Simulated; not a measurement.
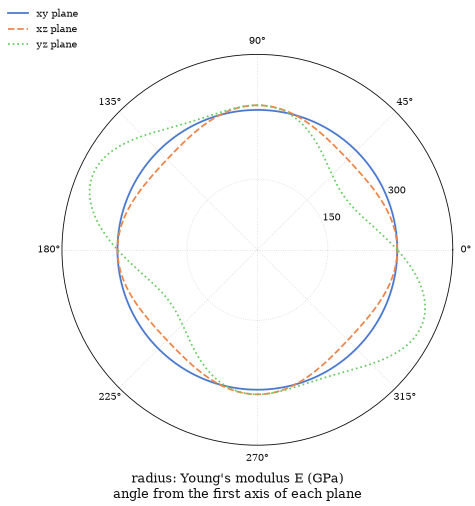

The figure shows the Young's modulus as a function of direction in the xy, xz and yz planes.

Method: elastic stress-strain coefficients at zero temperature from small strains of the given cell, Voigt order xx yy zz yz xz xy, Cartesian axes of the cell vectors; plane waves with PAW datasets, Γ-centred k mesh. Level: PBEsol, no spin polarisation.

For which of these solids was it computed?
A. Al₃Cu, P4/mmm (No. 123), 14.7 Å³/atom, ions clamped
B. ZnSe₂, Pa-3 (No. 205), 20.2 Å³/atom, ions relaxed
C. Ti₂O, P-3m1 (No. 164), 11.9 Å³/atom, ions clamped

Answer. C, Ti₂O: E along x, y, z: 298, 298, 308 GPa. The others give: Al₃Cu, E along x, y, z: 78.5, 78.5, 148 GPa; ZnSe₂, E along x, y, z: 54.9, 54.9, 54.9 GPa.

For Al₃Cu, limits of the calculation: metal sensitive to the k mesh.

For Ti₂O, limits of the calculation: metal sensitive to the k mesh; no spin polarisation, a magnetic state may lie lower.

Time and hardware: 3 timed runs behind this (PBEsol elastic-constant; inputs of 3 to 12 atoms) took 2.6 to 3.7 min of wall time each, on 1 to 4 threads of Arm Neoverse V2 or Intel Xeon Platinum 8259CL (Skylake/Cascade Lake). The hosts were shared with other jobs. The program was a development build.
